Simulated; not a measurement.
Mo: several calculations on one system

## 1. Relaxation

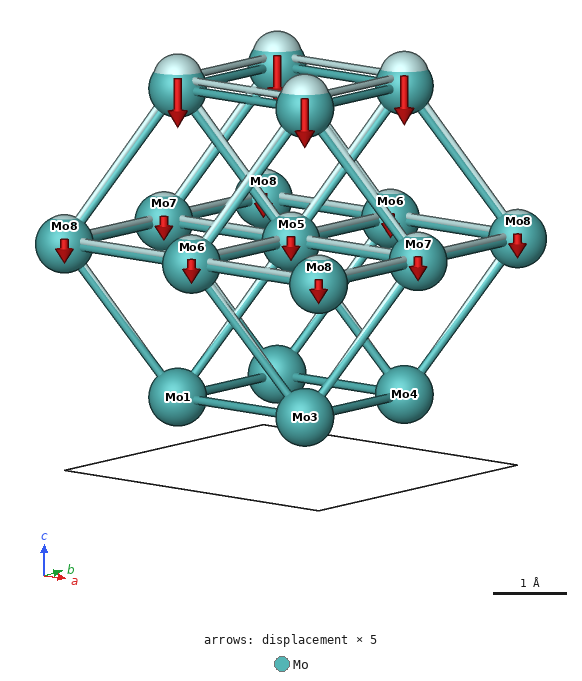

This is a constrained relaxation of a slab of composition Mo (cut from the Im-3m phase). The starting structure is drawn faded, the final one solid; red arrows show the displacements, magnified 5 times.

The picture is a ball-and-stick view of the cell of the calculation, outlined in the plane, without the vacuum, seen from a free direction.

Case: clean slab, lower planes held. The slab is the (1 1 0) face of Mo. 4 atoms are held fixed.

Theory: DFT PBE+D3(BJ), scalar-relativistic, plane waves, PAW.

Input
```yaml
crystal:
  lattice:
    - [5.4216946136, 0.0, 0.0]
    - [-1.8072315379, 5.1116227024, 0.0]
    - [0.0, 0.0, 20.4267951148]
  atoms:
    - { symbol: Mo, position: [0.25, 0.25, 0.3916424459] }
    - { symbol: Mo, position: [0.25, 0.75, 0.3916424459] }
    - { symbol: Mo, position: [0.75, 0.25, 0.3916424459] }
    - { symbol: Mo, position: [0.75, 0.75, 0.3916424459] }
    - { symbol: Mo, position: [0.5, 0.5, 0.5] }
    - { symbol: Mo, position: [0.5, 0.0, 0.5] }
    - { symbol: Mo, position: [0.0, 0.5, 0.5] }
    - { symbol: Mo, position: [0.0, 0.0, 0.5] }
    - { symbol: Mo, position: [0.75, 0.75, 0.6083575541] }
    - { symbol: Mo, position: [0.75, 0.25, 0.6083575541] }
    - { symbol: Mo, position: [0.25, 0.75, 0.6083575541] }
    - { symbol: Mo, position: [0.25, 0.25, 0.6083575541] }
basis:
  ecutwfc: 420
kpoints:
  mp_grid: { grid: [4, 4, 1] }
hamiltonian:
  xc: pbe
  dispersion: d3bj
scf:
  occupations: { method: gaussian, width: 0.1 }
output:
  forces: true
  eigenvalues: true
  write_density: true
  write_potential: true
  elf: true
  volumetric_format: npy
relax:
  adjacent_minimum: "off"
  f_tol: 0.03
  max_steps: 70
  constraints: [{ sites: [0, 1, 2, 3] }]
efield:
  axis: 3
  dipole_correction: true
  ramp_width: 0.04
```

Launched with:
```bash
dft run input.yaml --threads 4 --pin off --max-ram 10240MiB --backend cpu --events-out ev --progress --plain --runs-dir out
```

**What happened in the run?**

The largest moves, 0.14 Å, are those of Mo9, Mo10, Mo11 and Mo12. Mo9 goes along the normal (−c). The cell stays as it was. Some distances before and after: Mo1–Mo5 2.711 → 2.654 Å. Over 3 geometry steps the energy falls by 0.164 eV per cell of the calculation. Largest force component: 0.56 eV/Å at the start, 0.00096 eV/Å at the end.

## 2. Scan

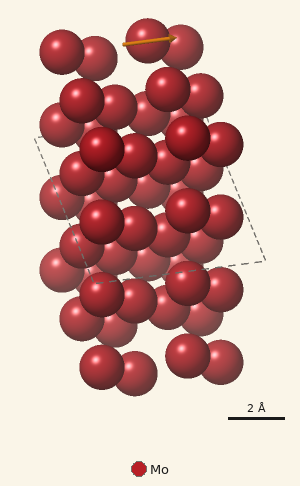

A crystal of Mo (Im-3m): the crystal above a cut along the (0 0 1) plane of the conventional cell (between a plane of Mo below and one of Mo above, 1.58 Å apart) is slid rigidly by fractions of an in-plane lattice vector 3.16 Å long (a generalised stacking fault). One cut stands in each cell, which starts 9.5 Å high; nothing is relaxed, and the dashed outline marks the cut, the arrow on top the direction of slip. The picture shows the perfect crystal around the cut (dashed). A spheres-only model of the layers on both sides of the cut, seen obliquely from above.

These are results of DFT PBE, scalar-relativistic, plane waves, PAW, not measurements. Set-up: plane-wave cutoff 420 eV; k-point mesh 19 × 19 × 7; occupations gaussian; smearing width 0.15 eV; no spin polarisation. Energies (free energies at the smearing named) are counted from the relaxed crystal.

The input:
```yaml
crystal:
  lattice:
    - [-3.1604388703, 0.0, 0.0]
    - [0.0, -3.1604388703, 0.0]
    - [0.0, 0.0, 9.4813166109]
  atoms:
    - { symbol: Mo, position: [0.5, 0.5, 0.1666666667] }
    - { symbol: Mo, position: [0.0, 0.0, 0.0] }
    - { symbol: Mo, position: [0.5, 0.5, 0.5] }
    - { symbol: Mo, position: [0.0, 0.0, 0.3333333333] }
    - { symbol: Mo, position: [0.5, 0.5, 0.8333333333] }
    - { symbol: Mo, position: [0.0, 0.0, 0.6666666667] }
basis:
  ecutwfc: 420
kpoints:
  mp_grid: { grid: [19, 19, 7] }
hamiltonian:
  xc: pbe
scf:
  occupations: { method: gaussian, width: 0.15 }
output:
  forces: true
  stress: true
  eigenvalues: true
```

Command:
```bash
dft run input.yaml --threads 2 --pin off --max-ram 5120MiB --backend cpu --events-out ev --progress --plain --runs-dir out
```

**Give the energy at each point (the slip: 0.00, 0.10, 0.20, 0.30, 0.40, 0.60, 0.80, 1.00).**

| slip (fraction of the lattice vector) | γ (mJ/m²) |
| --- | --- |
| 0.00 | 0 |
| 0.10 | 289 |
| 0.20 | 1177 |
| 0.30 | 2565 |
| 0.40 | 3962 |
| 0.60 | 3962 |
| 0.80 | 1177 |
| 1.00 | 0 |

Points that are alike by symmetry were computed once.

The curve starts and ends at zero, since a full lattice vector restores the crystal. Its highest computed point is 3962 mJ/m² at slip 0.40 and 0.60. The points are too sparse to place its extrema closely. Relaxation across the fault would lower the values.

## 3. Scan

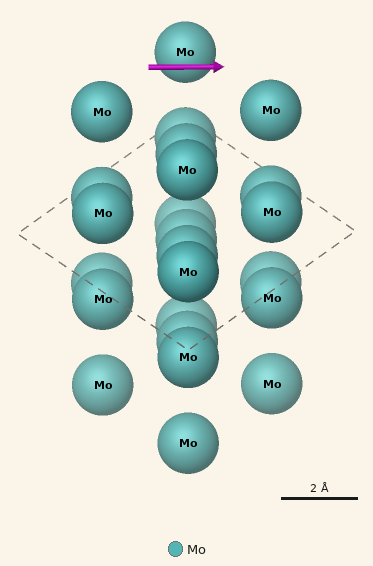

Crystalline Mo (Im-3m): the crystal above a cut along the (0 0 1) plane of the conventional cell (between a plane of Mo below and one of Mo above, 1.58 Å apart) is slid rigidly by fractions of an in-plane lattice vector 4.47 Å long (a generalised stacking fault). One cut stands in each cell, which starts 9.5 Å high; nothing is relaxed, and the dashed outline marks the cut, the arrow on top the direction of slip. The picture shows the perfect crystal around the cut (dashed). The picture is a spheres-only view of the layers on both sides of the cut, seen obliquely from above.

Computed with DFT PBE, scalar-relativistic, plane waves, PAW. Set-up: plane-wave cutoff 420 eV; k-point mesh 19 × 19 × 7; occupations gaussian; smearing width 0.15 eV; no spin polarisation. Energies (free energies at the smearing named) are counted from the relaxed crystal.

```
CELL_PARAMETERS angstrom
-3.16044 0.00000 0.00000
0.00000 -3.16044 0.00000
0.00000 0.00000 9.48132
ATOMIC_POSITIONS crystal
Mo 0.50000 0.50000 0.16667
Mo 0.00000 0.00000 0.00000
Mo 0.50000 0.50000 0.50000
Mo 0.00000 0.00000 0.33333
Mo 0.50000 0.50000 0.83333
Mo 0.00000 0.00000 0.66667
```

Q: Predict the energy profile (the slip: 0.000, 0.083, 0.167, 0.250, 0.333, 0.500, 0.667, 0.833, 1.000).

A:
```tsv
slip (fraction of the lattice vector)	γ (mJ/m²)
0.000	0
0.083	448
0.167	2185
0.250	5527
0.333	11123
0.500	22688
0.667	11123
0.833	2185
1.000	0
```

Points that are alike by symmetry were computed once.

The curve starts and ends at zero, since a full lattice vector restores the crystal. Its highest computed point is 22688 mJ/m² at slip 0.50. The points are too sparse to place its extrema closely. Relaxation across the fault would lower the values.

The computed profile (hollow markers are points alike by symmetry):

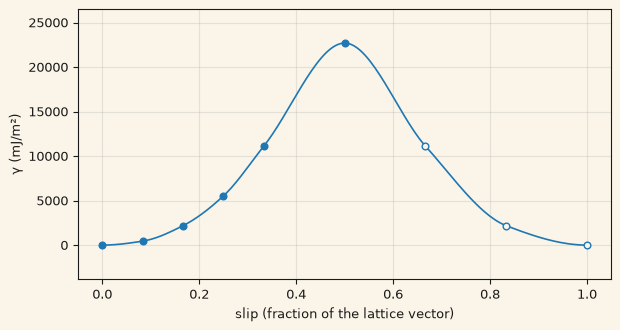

Wall-clock times, where recorded: PBE+D3(BJ) relaxation (12 atoms), 21 s on 4 threads of Intel Xeon 6975P-C (Granite Rapids); PBE single point (10 runs, 6 atoms), 22 s to 1.7 min each on 2 threads of Arm Neoverse V1. Each time covers all that its run computed. The hosts were shared, and the program was a development build.
